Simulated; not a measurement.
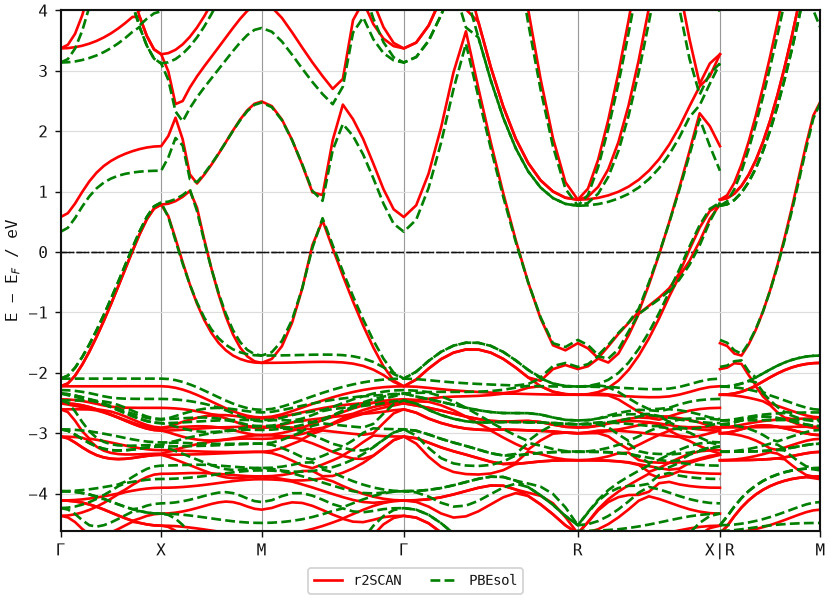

Band structures of Cu$_{3}$Sb, space group Pm-3m, 4 atoms in the cell, by two methods on the same cell. Each is counted from its own Fermi level.

**How do the methods compare?**

Both give a metal. The 6 bands that come within 1 eV of the Fermi level differ by 0.17 eV on average and by 0.46 eV at most (between M and Γ).

Settings. r2SCAN: DFT r2SCAN, scalar-relativistic, plane waves, PAW, no spin polarisation, 12×12×12 k mesh, 500 eV cutoff, Gaussian smearing of 0.1 eV. PBEsol: DFT PBEsol, scalar-relativistic, plane waves, PAW, no spin polarisation, 12×12×12 k mesh, 420 eV cutoff, Gaussian smearing of 0.1 eV.

Of two timed runs behind this (inputs of 4 atoms), the shorter needed 70 s of wall time and the longer 1.8 min, on one thread of Arm Neoverse V1. The hosts were shared with other jobs. The program was a development build.
